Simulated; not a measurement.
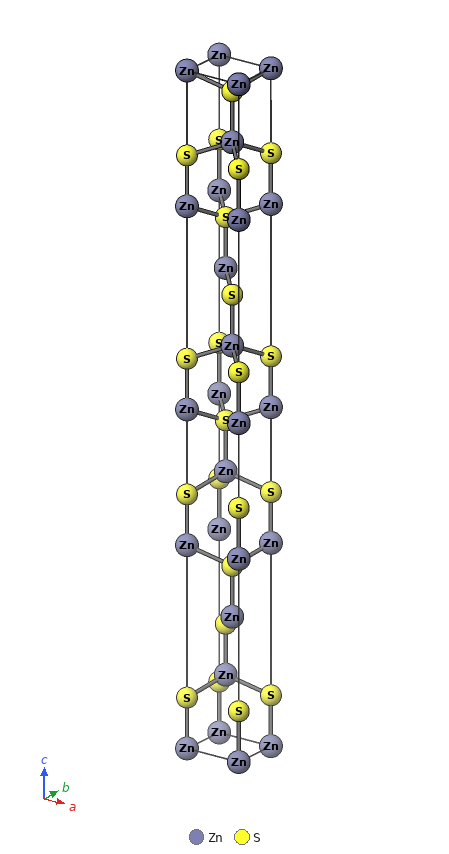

This ball-and-stick model is shown slightly off an axis. The conventional unit cell is outlined; an atom on or near a face, edge or corner is repeated at each equivalent position.

ZnS, space group P6_3mc (No. 186), a = 3.809 Å, b = 3.809 Å, c = 31.132 Å, α = 90.00°, β = 90.00°, γ = 120.00°. The starting point was a structure listed in the Materials Project. Earlier steps of the study may have refined or changed the cell and positions. A calculation with the program used it as input.

This one geometry was computed with an electronic-structure code (DFT, plane waves, PAW) at four levels of theory: PBE0, PBE, r2SCAN and HSE06. It was relaxed beforehand with r2SCAN.

**Which level gives the highest pressure at this volume, and what does that say about its equilibrium volume?**

Highest: PBE (2.3 GPa), which points to the largest equilibrium volume. Lowest, with the smallest volume: r2SCAN (0.0 GPa). Levels within 0.5 GPa of each other can't be told apart.

**How does the band gap change with the level of theory?**

PBE: a gap of 2.16 eV, direct; r2SCAN: a gap of 2.72 eV, direct; HSE06: a gap of 3.39 eV, direct; PBE0: a gap of 4.05 eV, direct.

**Collect the results in a table.**

| level | cutoff (eV) | k-mesh of the run's cell | gap (eV) | pressure (GPa) |
| --- | --- | --- | --- | --- |
| PBE0 | 420 | 6×6×1 | 4.05 | 1.4 |
| PBE | 420 | 12×12×2 | 2.16 | 2.3 |
| r2SCAN | 500 | 12×12×2 | 2.72 | 0.0 |
| HSE06 | 420 | 6×6×1 | 3.39 | 1.6 |

Gaps are taken on the k-mesh, the band path or extra points of each run.

Wall times with 20 atoms in the input: PBE band structure, 6.4 s; r2SCAN single point, 7.6 s; HSE06 single point, 98 s; PBE0 single point, 1.8 min. They ran on one NVIDIA H100 GPU, with 4 threads of AMD EPYC 7R13 (Zen 3). Each time covers all that its run computed. The hosts were shared with other jobs. The program was a development build.
